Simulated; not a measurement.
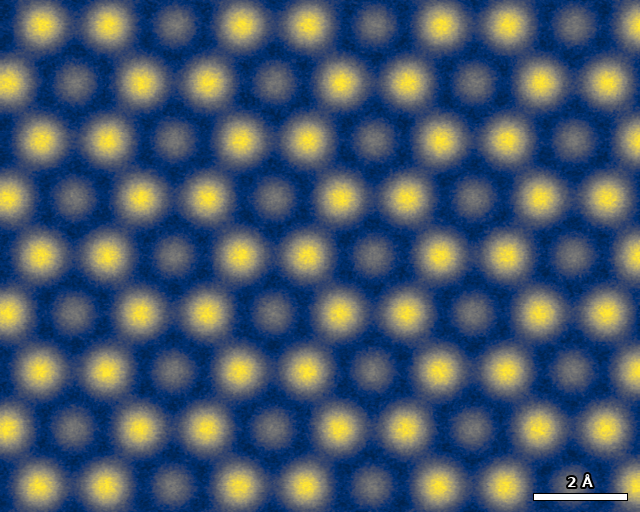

iDPC-like image of C (P6_3/mmc, No. 194). Simulated as the projected potential of neutral atoms (B = 0.3 Å²) blurred by a 0.72 Å probe, the thin-sample limit of integrated differential phase contrast. Shot noise and a slight drift were added. Atomic positions: the geometry relaxed with DFT PBE, scalar-relativistic, plane waves, PAW.

```yaml
crystal:
  lattice:
    - [2.52170, 0.00000, 0.00000]
    - [-1.26085, 2.18386, 0.00000]
    - [0.00000, 0.00000, 16.55284]
  atoms:
    - { symbol: C, position: [0.00000, 0.00000, 0.95329] }
    - { symbol: C, position: [0.66667, 0.33333, 0.29741] }
    - { symbol: C, position: [0.33333, 0.66667, 0.79741] }
    - { symbol: C, position: [0.66667, 0.33333, 0.20259] }
    - { symbol: C, position: [0.33333, 0.66667, 0.07788] }
    - { symbol: C, position: [0.33333, 0.66667, 0.32877] }
    - { symbol: C, position: [0.33333, 0.66667, 0.42212] }
    - { symbol: C, position: [0.66667, 0.33333, 0.67123] }
    - { symbol: C, position: [0.33333, 0.66667, 0.70259] }
    - { symbol: C, position: [0.00000, 0.00000, 0.45329] }
    - { symbol: C, position: [0.00000, 0.00000, 0.04671] }
    - { symbol: C, position: [0.33333, 0.66667, 0.17123] }
    - { symbol: C, position: [0.66667, 0.33333, 0.82877] }
    - { symbol: C, position: [0.00000, 0.00000, 0.54671] }
    - { symbol: C, position: [0.66667, 0.33333, 0.57788] }
    - { symbol: C, position: [0.66667, 0.33333, 0.92212] }
```

### Which beam direction gives this image, [100], [310], [001] or [421]? (Directions equivalent by symmetry count as one.)

[001]. The projected cells are 2.18 × 16.55 Å, 90° for [100]; 0.83 × 16.55 Å, 90° for [310]; 2.52 × 2.52 Å, 120° for [001]; 2.31 × 2.31 Å, 114° for [421], and the image repeats as the [001] one does.

Run time: the PBE cell relaxation behind this (16 atoms in its input) took 44 s (wall time) on one thread (processor not recorded). The program was a development build.
